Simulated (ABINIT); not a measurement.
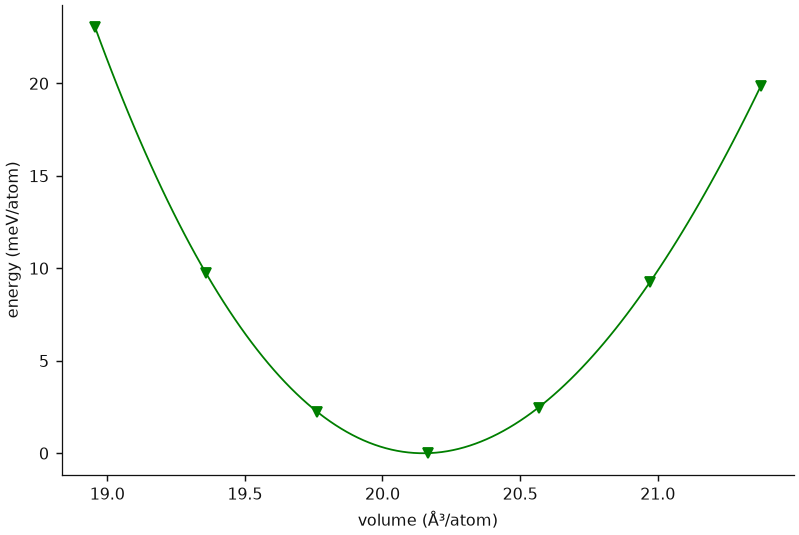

Plotted: energy against volume.

Computed with ABINIT 10.8.3: plane-wave DFT, no spin polarisation; energies at scaled volumes of the given cell, shape and fractions fixed, counted from the fit's minimum, third-order Birch-Murnaghan fit. Level: r2SCAN.

Q: For which of these solids was it computed?
A. Si, Fd-3m (No. 227)
B. SnTe, Fm-3m (No. 225)
C. Li₂O, Fm-3m (No. 225)
D. CaF₂, Fm-3m (No. 225)

A: A, Si: energy from 0.04 meV/atom to 23.07 meV/atom, V0 20.15 Å³/atom, B0 94.3 GPa. The others give: SnTe, energy from 0.31 meV/atom to 40.73 meV/atom, V0 32.25 Å³/atom, B0 43.4 GPa; CaF₂, energy from 0.12 meV/atom to 17.85 meV/atom, V0 13.39 Å³/atom, B0 90.8 GPa; Li₂O, energy from 0.04 meV/atom to 21.68 meV/atom, V0 8.031 Å³/atom, B0 87.7 GPa.

For CaF₂, limits of the calculation: coarse k mesh; pressures at fixed basis lie under the slope of the energies.

For Li₂O, limits of the calculation: pressures at fixed basis lie under the slope of the energies.

For Si, limits of the calculation: pressures at fixed basis lie under the slope of the energies.

For SnTe, limits of the calculation: pressures at fixed basis lie under the slope of the energies.

Cost: 4 timed runs behind this (r2SCAN equation of state; inputs of 2 to 3 atoms) needed 74 s to 8 min of wall time each, on 1 to 4 threads or MPI ranks of Arm Neoverse V1 or Arm Neoverse V2. Launch command of the longest: `abinit run.abi > log 2>&1`. The hosts were shared, so the times are rough.
